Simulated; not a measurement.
System: AgI, space group F-43m (No. 216).

Starting cell:
```xyz
2
Lattice="0.0000 3.2249 3.2249 3.2249 0.0000 3.2249 3.2249 3.2249 0.0000" Properties=species:S:1:pos:R:3 pbc="T T T"
Ag    0.0000    0.0000    0.0000
I     4.8373    4.8373    4.8373
```

How it was computed, with an electronic-structure code: plane-wave density functional theory, PAW datasets, fixed occupations: proper piezoelectric stress tensor with relaxed ions (rows x y z of polarisation, columns xx yy zz yz xz xy, engineering shears) from finite strains and Berry phases. Level: PBEsol, no spin polarisation.

PAW set soft_2; wave cutoff 420 eV; k mesh 10×10×10.

Predict the piezoelectric tensor e in Voigt notation.

The largest components, equal in size at 0.169 C/m², are e14, e25 and e36. Three components exceed 1 % of the largest: e14 = −0.169, e25 = −0.169, e36 = −0.169 C/m².

```csv
,xx,yy,zz,yz,xz,xy
x,0.000,0.000,0.000,-0.169,0.000,0.000
y,0.000,0.000,0.000,0.000,-0.169,0.000
z,0.000,0.000,0.000,0.000,0.000,-0.169
```

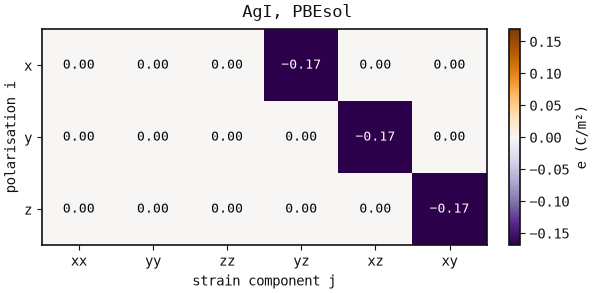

Timing: the PBEsol elastic-constant run behind this (2 atoms in its input) took 99 s (wall time) on 4 threads of Arm Neoverse V1, with a peak memory of 0.83 GiB. The host was shared, and the program was a development build.
